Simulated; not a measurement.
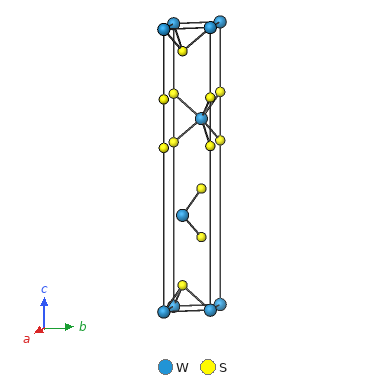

System: WS₂, space group R3m (No. 160). The picture shows the conventional cell.

Structure:
```cif
data_structure
_symmetry_space_group_name_H-M 'P 1'
_symmetry_Int_Tables_number 1
_cell_length_a 6.3217
_cell_length_b 6.3217
_cell_length_c 6.3217
_cell_angle_alpha 28.667
_cell_angle_beta 28.667
_cell_angle_gamma 28.667
_cell_volume 51.40
loop_
_atom_site_label
_atom_site_type_symbol
_atom_site_fract_x
_atom_site_fract_y
_atom_site_fract_z
_atom_site_occupancy
W1 W 0.00066 0.00066 0.00066 1
S1 S 0.24818 0.24818 0.24818 1
S2 S 0.41987 0.41987 0.41987 1
```

How it was computed, with an electronic-structure code: infrared-active and silent optical phonons at the zone centre of an insulator with atoms at rest in the given cell, intensity summed over the level, zero macroscopic field, imaginary frequencies are negative; PAW. Level: LDA, no spin polarisation.

- wave cutoff: 420 eV
- k mesh: 12×12×12
- occupations: fixed
- pressure: 0 GPa

What does the calculation give for the infrared spectrum of the zone-centre phonons?

The strongest infrared line is at 358.0 cm⁻¹, followed by 437.5 (44 % of it).

| frequency (cm⁻¹) | degeneracy | infrared ((D/Å)²/amu) |
| --- | --- | --- |
| 301.0 | 2 | 0 |
| 358.0 | 2 | 0.461 |
| 423.3 | 1 | 0.001 |
| 437.5 | 1 | 0.201 |

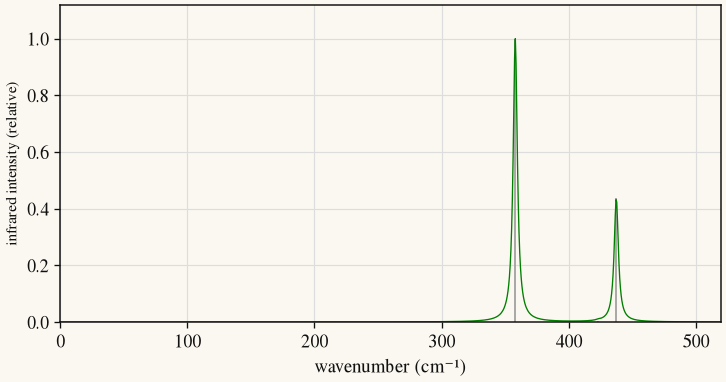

Lines are broadened by Lorentzians of 4 cm⁻¹ full width; the spectrum is scaled to its strongest line. These are zero-field (TO) frequencies; inactive modes don't show.

The LDA phonon run behind this needed 13 min of wall time on one thread of Arm Neoverse V2, with a peak memory of 1.7 GiB. Command: `dft run input.yaml --threads 1 --pin off --max-ram 3072MiB --backend cpu --events-out ev --progress --plain --runs-dir out`. The host was shared, so the time is rough. The program was a development build.
